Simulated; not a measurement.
A periodic structure is given below.

```
Al O
1.0
     3.24182    0.00000    0.00000
    -1.62091    2.80750    0.00000
     0.00000    0.00000   18.68415
Al O
6 9
Direct
  0.00000 0.00000 0.19294
  0.66667 0.33333 0.02659
  0.66667 0.33333 0.52627
  0.33333 0.66667 0.35993
  0.33333 0.66667 0.85961
  0.00000 0.00000 0.69326
  0.00000 0.00000 0.02817
  0.33333 0.66667 0.24879
  0.66667 0.33333 0.13984
  0.66667 0.33333 0.36151
  0.00000 0.00000 0.58212
  0.33333 0.66667 0.47317
  0.33333 0.66667 0.69484
  0.66667 0.33333 0.91546
  0.00000 0.00000 0.80651
```

### Before looking at a picture, describe the arrangement of atoms.

The formula is Al2O3. The lattice is rhombohedral (trigonal R) and the space group R3m (No. 160). The cell holds 15 atoms (6 Al, 9 O), Z = 3. Al takes two kinds of site: 3a with six O in a distorted octahedral arrangement at 2.12 to 2.14 Å; 3a with five O in a distorted trigonal bipyramidal arrangement at 1.87 to 2.12 Å. O takes three kinds of site: 3a with three Al in a trigonal planar arrangement at 1.87 Å; 3a with four Al in a distorted tetrahedral arrangement at 2.08 to 2.14 Å; 3a with four Al in a distorted tetrahedral arrangement at 2.12 Å. The bonds build a three-dimensional framework.

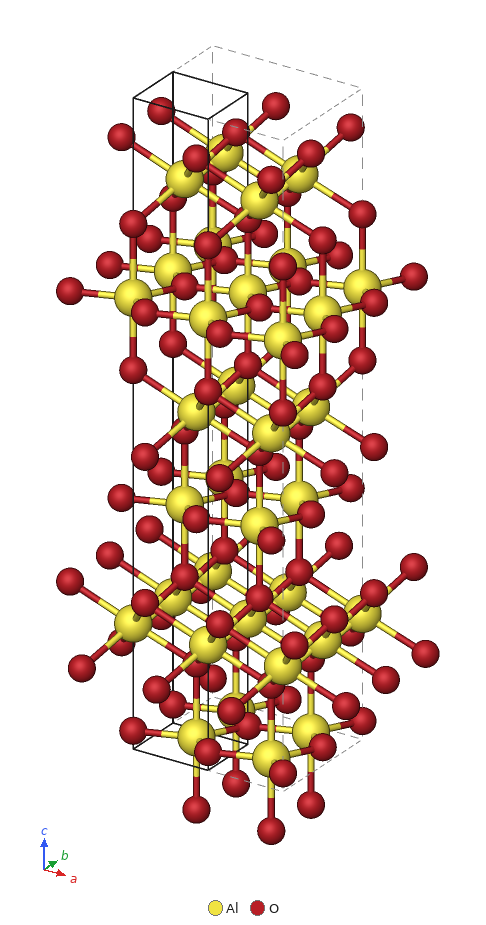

We look at a ball-and-stick model of the crystal slightly off an axis. A 2×2×1 array of cells is drawn; the conventional unit cell has the solid edges. A few atoms beyond the faces are included.

The cell started as a structure listed in the Materials Project. The cell was then strained or its atoms displaced on purpose. The program was used for an electronic-structure calculation on it.

At this level of theory the run's own cell isn't at rest (stretched, at -34 GPa), so its distances can differ from those at equilibrium, the more so the softer the solid.

Run time: the r2SCAN single point behind this (5 atoms in its input) took 17 s of wall time on one thread of Intel Xeon 6975P-C (Granite Rapids), with a peak memory of 0.61 GiB. Launch command: `dft run input.yaml --threads 1 --pin off --max-ram 2560MiB --backend cpu --events-out ev --progress --plain --runs-dir out`. The host was shared, and the program was a development build.
